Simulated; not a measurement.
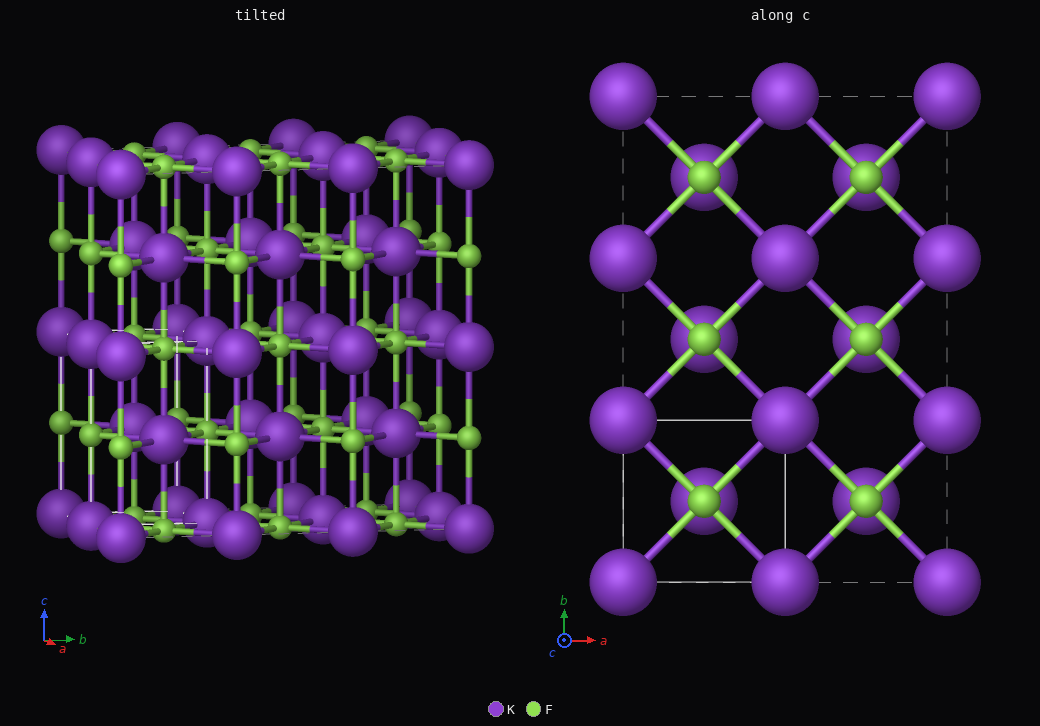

This ball-and-stick model is shown slightly off an axis and along the c axis. The picture spans 2×3×2 cells, one conventional unit cell being drawn with solid lines.

KF, space group I4/mmm (No. 139), a = 3.59 Å, b = 3.59 Å, c = 5.48 Å, α = 90.00°, β = 90.00°, γ = 90.00°.

Level of theory and settings: unnamed code, DFT LDA, scalar-relativistic, plane waves, PAW, E_cut = 420 eV, k-points about 0.26 Å⁻¹ apart, Gaussian smearing of 0.05 eV, no spin polarisation.

Q: Metal or not?

A: An insulator at this level, with a gap of 6.12 eV on the k-mesh (the true edges may lie between mesh points, so the gap can be somewhat smaller).

Q: Would the cell expand or shrink if it could?

A: The computed pressure is -0.5 GPa (stretched: it would shrink). The stress isn't hydrostatic: its largest component is 3.5 GPa in size.

Provenance: a structure as deposited in the Crystallography Open Database. The cell was then strained or its atoms displaced on purpose. A calculation with the program used it as input.

Timing: the LDA single point behind this (2 atoms in its input) took 2.5 s on one thread (processor not recorded). The program was a development build.
